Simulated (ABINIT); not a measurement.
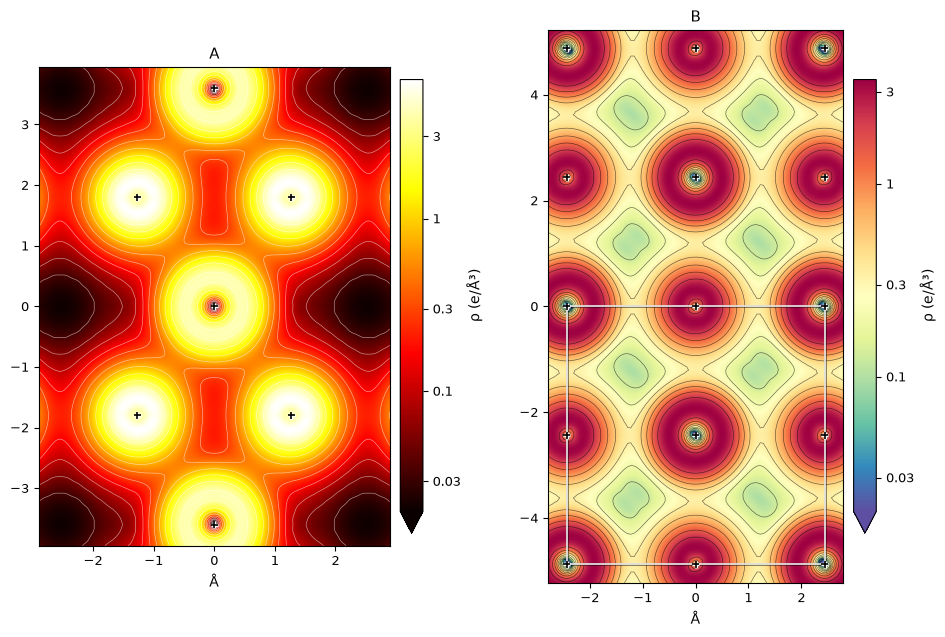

The valence electron density of 2 systems, each on a plane through atoms (crosses mark nuclei in the plane).

Computed with Kohn-Sham DFT of a periodic cell, PBE, PseudoDojo NC SR PBE v0.4.1 standard in ABINIT 10.8.3.

System 1: ZrO2, the (011) plane of the conventional cell. Space group Fm-3m; a cell that goes back to a database of computed crystals (as listed there, or changed since), not necessarily the ambient phase.

System 2: YN, the (001) plane of the conventional cell. Space group Fm-3m; computed pressure about 3 GPa in this cell.

```xyz
8
Lattice="4.8770 0.0000 0.0000 0.0000 4.8770 0.0000 0.0000 0.0000 4.8770" Properties=species:S:1:pos:R:3 pbc="T T T"
Y     0.0000    0.0000    0.0000
Y     2.4385    2.4385    0.0000
Y     2.4385    0.0000    2.4385
Y     0.0000    2.4385    2.4385
N     2.4385    0.0000    0.0000
N     0.0000    2.4385    0.0000
N     0.0000    0.0000    2.4385
N     2.4385    2.4385    2.4385
```

**Match each panel to its system.**

Panel A is system 1, ZrO2: the plane holds Zr and O. Zr–O (2.20 Å): ρ is about 0.52 e/Å³ halfway. Panel B is system 2, YN: the plane holds Y and N. Y–N (2.44 Å): ρ at the midpoint is about 0.35 e/Å³.

Time and hardware: of two timed runs behind this (PBE single point; inputs of 2 to 3 atoms), the shorter took 5.2 s of wall time and the longer 7.7 s, on 4 to 8 MPI ranks of Arm Neoverse N1 or Arm Neoverse V2. Launch command of the longer: `mpirun --bind-to none -np 4 abinit run.abi > log 2>&1`. The hosts were shared with other jobs.
